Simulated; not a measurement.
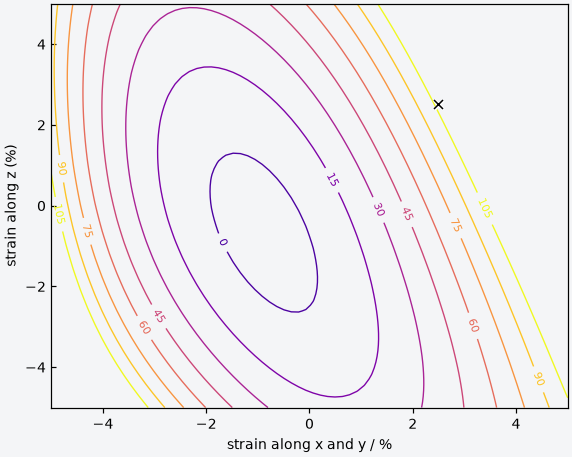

Energy landscape of Pt (P6_3/mmc, No. 194; 2 atoms in the cell). The cell is strained homogeneously, by one strain along x and y and another along z, with fractional coordinates fixed (x along [1 0 0], z along [0 0 1] of the conventional cell). Coordinates scanned: (1) strain along x and y; (2) strain along z. Grid: 5 × 5 points. At 1 point there is no value. Points are written as (first, second). All energies are given in meV/atom relative to the lowest grid point. The reference cell is the one listed in the database, not relaxed at this level. The calculation used DFT r2SCAN, scalar-relativistic, plane waves, PAW. Settings: cutoff 500 eV, k-mesh 18×18×10 in the order of the run's cell vectors, gaussian smearing 0.15 eV, no spin polarisation.

The picture shows contour lines labelled in meV/atom (none above 105), crosses at grid points without a value. Between grid points the surface is interpolated. 

Q: Where are the wells?

A: The lowest grid point is at (0.0 %, −2.5 %). The bottom of the well lies between grid points, at about (−1.0 %, −0.6 %), about 4.8 meV/atom lower on the interpolated surface. It is the only kind of minimum in the scanned range. The highest grid point, (5.0 %, 5.0 %), lies 306 meV/atom above the lowest. Round the minimum the valley is somewhat tilted: raising strain along x and y shifts the best value of strain along z downwards (coupling k₁₂/√(k₁₁k₂₂) about 0.5).

Grid values (meV/atom):

| strain along z ↓, strain along x and y → | −5.0 | −2.5 | 0.0 | 2.5 | 5.0 |
| --- | --- | --- | --- | --- | --- |
| 5.0 | 97 | 31 | 62 | 160 | 306 |
| 2.5 | 95 | 11 | 25 | – | 240 |
| 0.0 | 113 | 9 | 3 | 69 | 184 |
| −2.5 | 158 | 29 | 0 | 44 | 137 |
| −5.0 | 237 | 77 | 20 | 35 | 102 |
